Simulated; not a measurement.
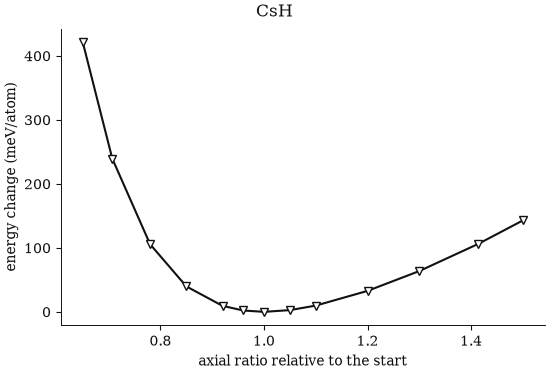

Plotted: energy change against relative axial ratio for CsH, space group Fm-3m (No. 225).

The given structure:
```xyz
2
Lattice="0.0000 3.1880 3.1880 3.1880 0.0000 3.1880 3.1880 3.1880 0.0000" Properties=species:S:1:pos:R:3 pbc="T T T"
Cs    0.0000    0.0000    0.0000
H     3.1880    3.1880    3.1880
```

How it was computed, with an electronic-structure code: deformation of a crystal at fixed volume, lengths along the axis scaled against those across it, fractional coordinates fixed, by plane-wave density functional theory with PAW datasets, free energies less that of the undisturbed cell; scalar-relativistic. Level: LDA, no spin polarisation.

wave cutoff 420 eV; k mesh 8×8×8; occupations Gaussian; smearing width 0.05 eV; k shift (0, 0, 0) (mesh steps); start as given; path tetragonal; axis direction (0, 0, 1) (Cartesian unit vector).

> Where is the energy change lowest, and are there other minima?

The lowest computed point is at relative axial ratio 1.000 (0 meV/atom), in a single well.

Limits of the calculation: reference crystal is not relaxed.

The computed values:

| axial ratio relative to the start | energy change (meV/atom) |
| --- | --- |
| 0.650 | 421 |
| 0.707 | 239 |
| 0.780 | 106 |
| 0.850 | 40 |
| 0.920 | 9 |
| 0.960 | 2 |
| 1.000 | 0 |
| 1.050 | 3 |
| 1.100 | 10 |
| 1.200 | 33 |
| 1.300 | 64 |
| 1.414 | 106 |
| 1.500 | 143 |

Cost: 13 of the runs behind this (LDA single point; inputs of 2 atoms) needed 1.7 to 3.1 s of wall time each (median 2.4 s), on one thread of Arm Neoverse V1. Launch command: `dft run input.yaml --threads 1 --pin off --max-ram 2560MiB --backend cpu --events-out ev --progress --plain --runs-dir out`. The hosts were shared, so the times are rough. The program was a development build.
